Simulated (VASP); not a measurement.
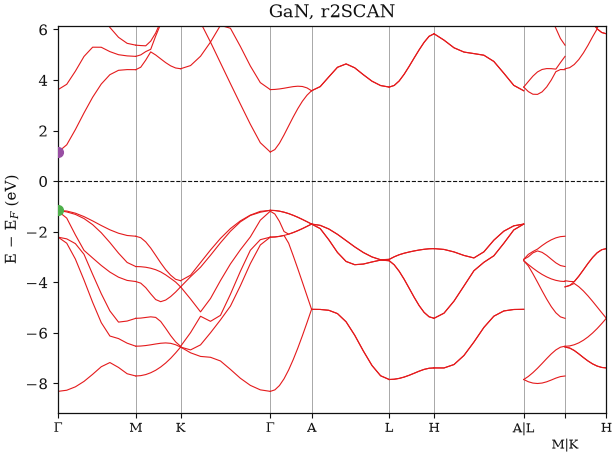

Write a caption that states what the plot shows.

Band structure of wurtzite GaN, space group P6_3mc, 4 atoms in the cell (a = 3.189 Å, c = 5.193 Å (hexagonal axes)). Level of theory: r2SCAN, VASP PAW PBE potentials, release 64 (Ga_d, N), no spin polarisation, no spin-orbit coupling, 9×9×5 k mesh, 520 eV cutoff, Gaussian smearing of 0.02 eV; code VASP 6.6.1. Energies are counted from the Fermi level, put mid-gap where there is a gap.

A semiconductor. The gap along this path is 2.31 eV and direct: both edges lie at Γ. Two bands meet at the valence-band top at Γ: it is doubly degenerate (spin aside). The next level lies only 0.04 eV lower. The top valence band spans 2.8 eV and the lowest conduction band 4.9 eV. The direct gaps are 8.38 eV at K, 6.59 eV at M and 8.50 eV at H.

The PAW data sets were made with another functional. LDA, GGA and most meta-GGA functionals understate gaps. The cell was derived from a database entry in an earlier step, so it needn't be the measured one.

Run time: the r2SCAN band structure behind this (4 atoms in its input) took 3.7 min (wall time) on one MPI rank of Intel Xeon Platinum 8488C (Sapphire Rapids). The command was `mpirun -np 1 vasp_std > vasp.out`. The host was shared with other jobs.
